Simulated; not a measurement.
**A Fermi-surface study of LaAg in space group Pm-3m**

Input file:

```yaml
crystal:
  lattice:
    - [3.76, 0.0, 0.0]
    - [0.0, 3.76, 0.0]
    - [0.0, 0.0, 3.76]
  atoms:
    - { symbol: La, position: [0.5, 0.5, 0.5] }
    - { symbol: Ag, position: [0.0, 0.0, 0.0] }
basis:
  ecutwfc: 420
kpoints:
  mp_grid: { grid: [10, 10, 10] }
hamiltonian:
  xc: lda
scf:
  occupations: { method: gaussian, width: 0.05 }
output:
  forces: true
  eigenvalues: true
  eigenstates:
    nscf_kmesh: { grid: [28, 28, 28] }
    top_band: c12
    de_dk: true
    localisation: true
  stress: true
checkpoint:
  write: ck
  compress: false
  write_wavefunctions: false
  write_every: 100000
magnetization:
  noncollinear: true
  spin_orbit: true
```

Command:

```sh
dft run input.yaml --threads 1 --pin off --max-ram 3072MiB --backend cpu --events-out ev --progress --plain --runs-dir out
```

Computed with an electronic-structure code, DFT LDA, spin-orbit coupling, plane waves, PAW; levels and slopes on a dense k mesh at the converged density. Non-magnetic. With an inversion centre and no moment every band is doubly degenerate; a pair is shown and named once. k mesh for the levels: 28×28×28. Cell and positions as given, without relaxation.

### 1. The sheets

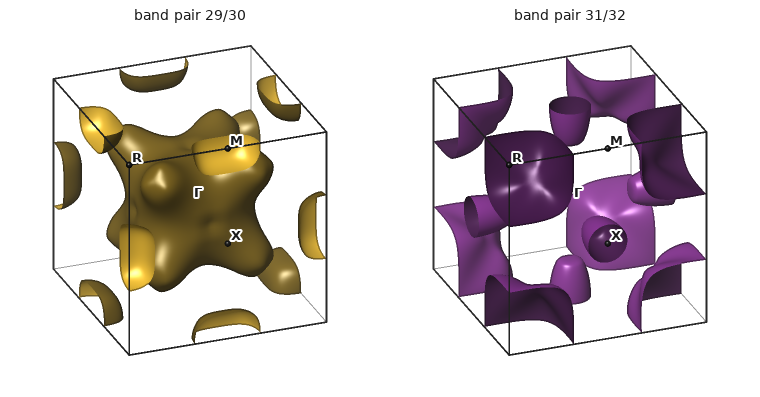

Computed Fermi surface of this crystal. Each panel holds one band. The brighter face of a sheet looks towards empty states.

Question: What does each sheet look like, and where are the electron and hole pockets?

Answer: Two doubly degenerate bands cross the Fermi level; this is a three-dimensional metal. One further band (pair 33/34) crosses it only in tiny pockets, up to 16 meV deep, and is left out of the picture of the sheets.

Band pair 29/30: one hole pocket centred at Γ (19 % of the zone) and three hole pockets centred at M (each 1.5 % of the zone).
Band pair 31/32: one electron pocket centred at R (20 % of the zone) and three electron pockets centred at X (each 1.0 % of the zone).
A pocket cut by a face of the zone is counted once with the part on the opposite face.

### 2. Speeds

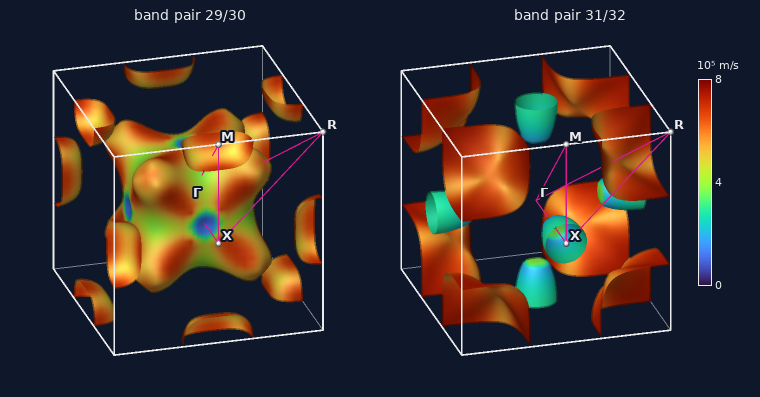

Fermi surface of this crystal, coloured by the Fermi speed.

Question: Give the range and mean of the Fermi speed for each band.

Answer: Band pair 29/30: 2.1 to 6.8 × 10⁵ m/s over most of the sheet, 5.3 × 10⁵ m/s on average over states. Band pair 31/32: 2.1 to 7.4 × 10⁵ m/s over most of the sheet, 4.5 × 10⁵ m/s on average over states.

### 3. Weight on the atoms

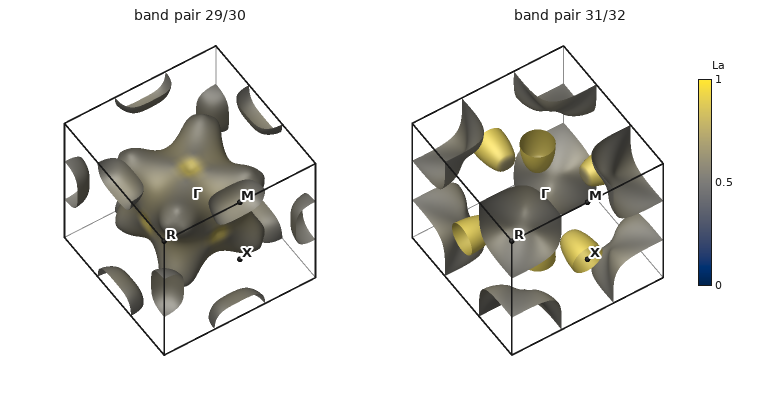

Fermi surface of this crystal, coloured by the weight of the states on La (Voronoi cells).

Question: How much La character do the sheets have, and what else?

Answer: Band pair 29/30: La (59 %) and Ag (41 %). Band pair 31/32: La (70 %) and Ag (30 %).

### 4. Cuts and bands

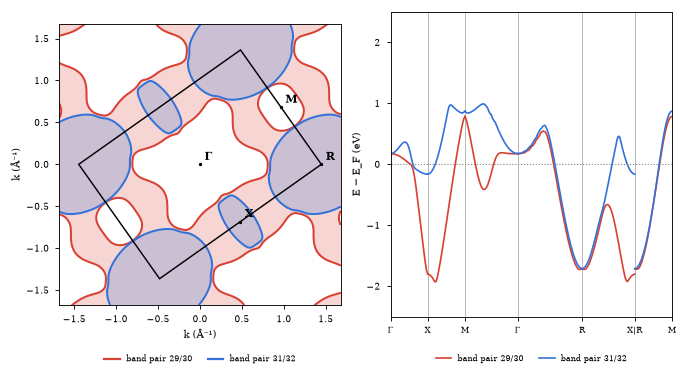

This crystal: cut through the Fermi surface in the plane through Γ, R and M, filled states shaded, and the bands that cross the Fermi level.

Question: For each band, read its level at the labelled points (eV from the Fermi level).

Answer:
```csv
band,Γ,R,M,X
band pair 29/30,+0.17,−1.71,+0.79,−1.80
band pair 31/32,+0.17,−1.71,+0.87,−0.16
```

Negative values are filled states.

A band edge lies within 0.03 eV of the Fermi level, so pockets and density of states there aren't settled. Necks and pockets thinner than about two mesh steps aren't resolved, so separate pockets may in truth be joined.

The run (self-consistency and the dense mesh) took 6.6 min on 1 thread of Arm Neoverse V1 (shared host), peak memory 1.4 GiB.
